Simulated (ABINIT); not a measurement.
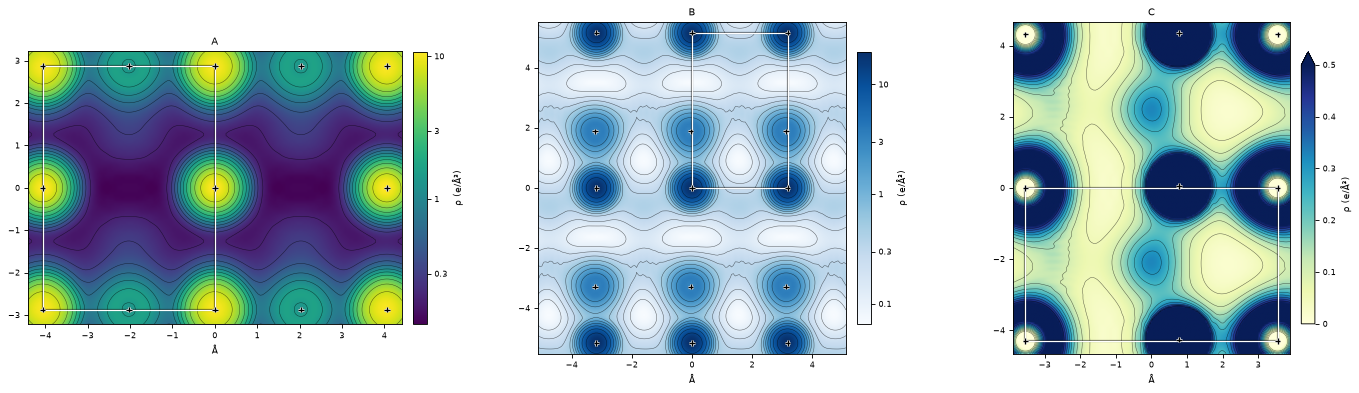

The valence pseudo-density of 3 systems, each on a plane through atoms (crosses mark nuclei in the plane).

Level of theory: ABINIT, Kohn-Sham DFT of a periodic cell, PBE, JTH PAW PBE v2.0.

System 1: CuI, the (11̄0) plane of the conventional cell. Space group P1; not relaxed (largest force 0.5 eV/Å).

```
CELL_PARAMETERS angstrom
4.31000 0.00000 0.00000
-2.15500 3.73257 0.00000
0.00000 0.00000 7.09000
ATOMIC_POSITIONS crystal
I 0.64888 0.31921 0.88776
I 0.32415 0.66750 0.38292
Cu 0.66339 0.32588 0.49708
Cu 0.34177 0.67623 0.00209
```

System 2: ScRu₃C, the (11̄0) plane of the conventional cell. Space group Pm-3m; a structure from a database of computed crystals, not necessarily the ambient phase; computed pressure about 2 GPa in this cell.

System 3: GaN, the (100) plane of the conventional cell. Space group P1; not relaxed (largest force 1.5 eV/Å); computed pressure about 8 GPa in this cell.

```cif
data_structure
_symmetry_space_group_name_H-M 'P 1'
_symmetry_Int_Tables_number 1
_cell_length_a 3.1800
_cell_length_b 3.1800
_cell_length_c 5.1660
_cell_angle_alpha 90.000
_cell_angle_beta 90.000
_cell_angle_gamma 120.000
_cell_volume 45.24
loop_
_atom_site_label
_atom_site_type_symbol
_atom_site_fract_x
_atom_site_fract_y
_atom_site_fract_z
_atom_site_occupancy
Ga1 Ga 0.34019 0.67793 0.49895 1
Ga2 Ga 0.67627 0.34599 0.01059 1
N1 N 0.32770 0.67025 0.87619 1
N2 N 0.68127 0.33420 0.37421 1
```

Question: Match each panel to its system.

Answer: Panel A is system 2, ScRu₃C: the plane holds Ru, Sc and C. Ru–C (2.03 Å): the density is about 0.91 e/Å³ at the midpoint. Panel B is system 3, GaN: the plane holds Ga and N. Ga–N (1.88 Å): the density is about 0.82 e/Å³ at the midpoint. Panel C is system 1, CuI: the plane holds I and Cu.

Timing: 3 timed runs behind this (PBE single point; inputs of 4 to 5 atoms) needed 89 s to 16 min of wall time each, on one thread of Arm Neoverse V1. Launch command: `abinit run.abi > log 2>&1`. The hosts were shared with other jobs.
